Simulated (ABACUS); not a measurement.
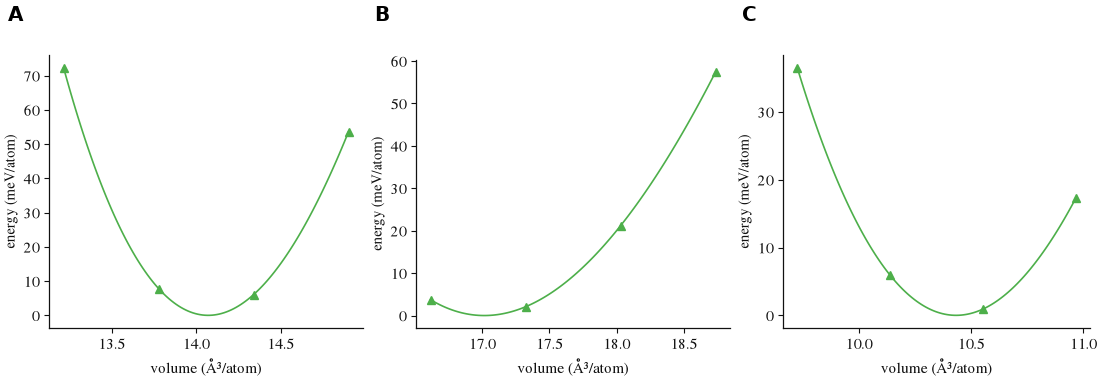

Each panel shows the energy against volume for one of these solids: Ir, Fm-3m (No. 225); SiC, F-43m (No. 216); Ti, Im-3m (No. 229).

Computed with ABACUS 3.10.1: DFT in plane waves or numerical atomic orbitals with pseudopotentials, no spin polarisation; energies at scaled volumes of the given cell, shape and fractions fixed, counted from the fit's minimum, third-order Birch-Murnaghan fit. Level: revTPSS.

### Match the panels to the solids.

A is Ir (energy from 6.07 meV/atom to 72.31 meV/atom, V0 14.07 Å³/atom, B0 393 GPa); B is Ti (energy from 2.07 meV/atom to 57.43 meV/atom, V0 17.02 Å³/atom, B0 123 GPa); C is SiC (energy from 0.93 meV/atom to 36.50 meV/atom, V0 10.43 Å³/atom, B0 219 GPa).

For Ir, limits of the calculation: coarse k mesh.

For Ti, limits of the calculation: coarse k mesh.

Time and hardware: 13 of the runs behind this (revTPSS equation of state) needed 2.7 to 48 s of wall time each (median 9.6 s), on 4 MPI ranks of various AMD EPYC and Intel Xeon processors. The hosts were shared with other jobs, which can slow a run.
